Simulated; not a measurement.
Input file:

```
crystal:
  lattice:
    - [-1.538900875, 1.538900875, 7.14310203]
    - [1.538900875, -1.538900875, 7.14310203]
    - [1.538900875, 1.538900875, -7.14310203]
  atoms:
    - { symbol: Al, position: [0.0, 0.0, 0.0] }
    - { symbol: Al, position: [0.80618462, 0.80618462, 0.0] }
    - { symbol: Al, position: [0.19381538, 0.19381538, 0.0] }
    - { symbol: Ru, position: [0.60586857, 0.60586857, 0.0] }
    - { symbol: Ru, position: [0.39413143, 0.39413143, 0.0] }
basis:
  ecutwfc: 500
kpoints:
  mp_grid: { grid: [16, 16, 16] }
hamiltonian:
  xc: r2scan
scf:
  occupations: { method: gaussian, width: 0.1 }
output:
  forces: true
  stress: true
  eigenvalues: true
  write_density: true
  write_potential: true
  elf: true
  volumetric_format: npy
relax:
  adjacent_minimum: "off"
  f_tol: 0.005
  max_steps: 80
  cell: { stress_tol: 0.05 }
```

Command:

```sh
dft run input.yaml --threads 1 --pin off --max-ram 2560MiB --backend cpu --events-out ev --progress --plain --runs-dir out
```

Below, planes, directions and counts refer to the conventional cell (a = 3.08 Å, b = 3.08 Å, c = 14.27 Å, α = 90.00°, β = 90.00°, γ = 90.00°).

The fields are those of the run's last geometry, not of the input's.

Space group I4/mmm; a cell that goes back to a database of computed crystals (as listed there, or changed since), not necessarily the ambient phase; computed without spin polarisation.

All numbers below come from DFT r2SCAN, scalar-relativistic, plane waves, PAW.

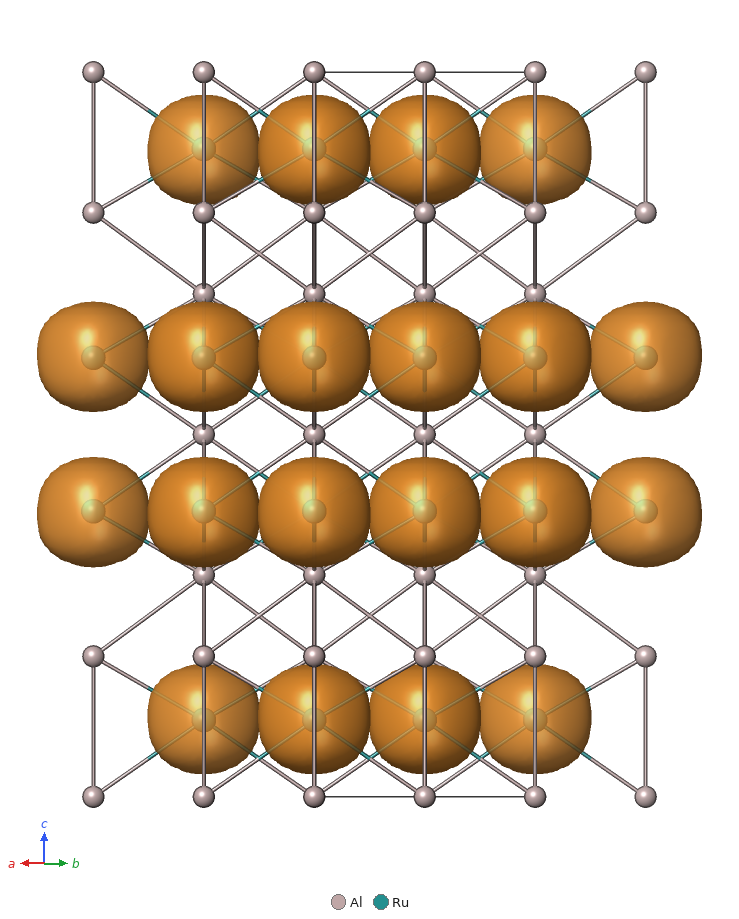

Al3Ru2. Isosurface of the valence pseudo-density at 0.5 e/Å³ (orange), seen along [110]. Sticks mark near contacts.

Core electrons are frozen (PAW), and the valence fields are smoothed inside the atomic spheres.

Q: How is the density connected at this value?

A: At this value the density breaks into separate islands; it holds about 65 % of the electrons treated as valence (semicore included). It bridges none of the near contacts. It is pinched off along the sampled Al–Ru (2.51 Å), Al–Al (2.70 Å), Al–Ru (2.65 Å) and Al–Al (2.77 Å) contacts. On the grid the lowest density along these lines, outside the cores, is 0.3 e/Å³ (Al–Ru, 2.51 Å), 0.21 e/Å³ (Al–Al, 2.70 Å), 0.24 e/Å³ (Al–Ru, 2.65 Å) and 0.22 e/Å³ (Al–Al, 2.77 Å).

Q: Metal or insulator at this level of theory?

A: It is metallic or semimetallic at this level of theory: no gap opens.

Cost: a run of the r2SCAN cell relaxation behind this (5 atoms in its input) took 4.8 min on one thread of Intel Xeon Platinum 8259CL (Skylake/Cascade Lake), with a peak memory of 1.1 GiB. The host was shared, and the program was a development build.
